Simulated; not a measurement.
Consider PbS.

Input file:

```
crystal:
  lattice:
    - [2.079952695, -5.991296865, 0.0]
    - [2.079952695, 5.991296865, 0.0]
    - [0.0, 0.0, 4.27932094]
  atoms:
    - { symbol: Pb, position: [0.13056335, 0.86943665, 0.25] }
    - { symbol: Pb, position: [0.86943665, 0.13056335, 0.75] }
    - { symbol: S, position: [0.35479709, 0.64520291, 0.25] }
    - { symbol: S, position: [0.64520291, 0.35479709, 0.75] }
hamiltonian:
  xc: pbe
  pseudopotentials: { kind: paw }
kpoints:
  mp_grid: { grid: [7, 7, 6] }
scf:
  occupations: { method: gaussian, width: 0.019 }
output:
  forces: true
  stress: true
  eigenvalues: true
  write_density: true
  write_potential: true
  elf: true
  volumetric_format: npy
```

Run with:

```sh
dft run input.yaml --threads 2 --pin off --max-ram 5632MiB --backend cpu --events-out ev --progress --plain --runs-dir out
```

Below, planes, directions and counts refer to the conventional cell (a = 4.16 Å, b = 11.98 Å, c = 4.28 Å, α = 90.00°, β = 90.00°, γ = 90.00°).

Space group Cmcm; a cell that goes back to a database of computed crystals (as listed there, or changed since), not necessarily the ambient phase.

Theory: Kohn-Sham DFT of a periodic cell, PBE, built-in PAW.

### What can the converged valence pseudo-density and electron localisation function tell about the bonding?

Pb–S (2.69 Å): the density is about 0.38 e/Å³ at the midpoint; the ELF peaks at about 0.85 in the valence shell of S, 0.8 Å from its nucleus, and drops to about 0.25 between the two atoms.

### Does the calculation give a band gap?

It is gapped, with a Kohn–Sham gap of 1.3 eV on the k-point mesh (the band edges may lie off the mesh, which would make the gap smaller).

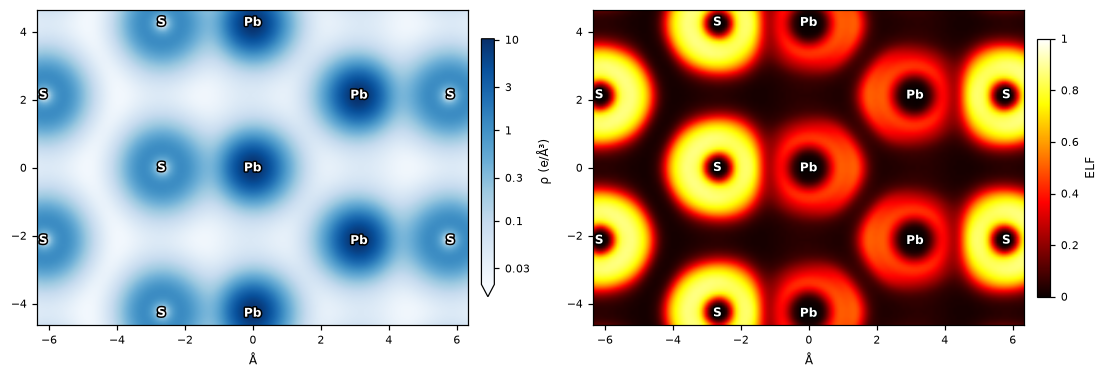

Computed valence pseudo-density and electron localisation function on the (100) plane of the conventional cell, in this order. 

Core electrons are frozen (PAW), and the valence fields are smoothed inside the atomic spheres.

Cost: the PBE single point behind this (4 atoms in its input) took 9.2 s of wall time on 2 threads of Intel Xeon at 2.7 GHz, with a peak memory of 0.49 GiB. The host was shared, so the time is rough. The program was a development build.
